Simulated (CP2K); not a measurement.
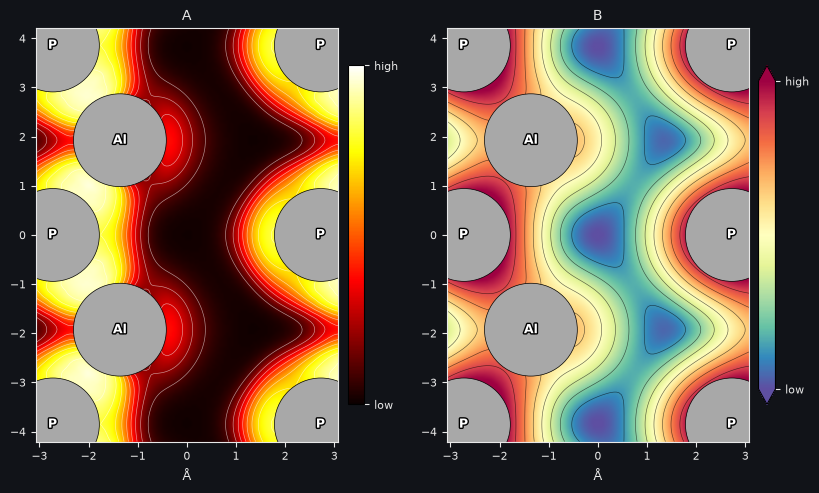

AlP: 2 fields on the (011) plane of the conventional cell, with unlabelled colour scales. Grey discs cover the atomic cores.

Space group F-43m.

Method: CP2K 2026.2, Kohn-Sham DFT of a periodic cell, r2SCAN, GTH-SCAN with UZH-TZVP basis.

```yaml
crystal:
  lattice:
    - [3.85444, -2.22536, 3.14714]
    - [0.00000, 4.45072, 3.14714]
    - [-3.85444, -2.22536, 3.14714]
  atoms:
    - { symbol: P, position: [0.25000, 0.75000, 0.75000] }
    - { symbol: P, position: [0.75000, 0.25000, 0.75000] }
    - { symbol: P, position: [0.25000, 0.25000, 0.25000] }
    - { symbol: P, position: [0.75000, 0.75000, 0.25000] }
    - { symbol: Al, position: [0.00000, 0.50000, 0.50000] }
    - { symbol: Al, position: [0.50000, 0.00000, 0.50000] }
    - { symbol: Al, position: [0.00000, 0.00000, 0.00000] }
    - { symbol: Al, position: [0.50000, 0.50000, 0.00000] }
```

The panels show electron localisation function and valence pseudo-density in some order. Assign them.

Answer. Panel A: electron localisation function. Panel B: valence pseudo-density. From the grid: Al–P (2.36 Å): ρ is about 0.5 e/Å³ halfway; the ELF peaks at about 0.95 between the atoms, as expected for a covalent bond.

Cost: the r2SCAN single point behind this (2 atoms in its input) needed 46 s of wall time on one thread of Arm Neoverse V2. The command was `OMP_NUM_THREADS=1 cp2k.psmp -i alp_scf.inp -o alp_scf.out`. The host was shared, so the time is rough.
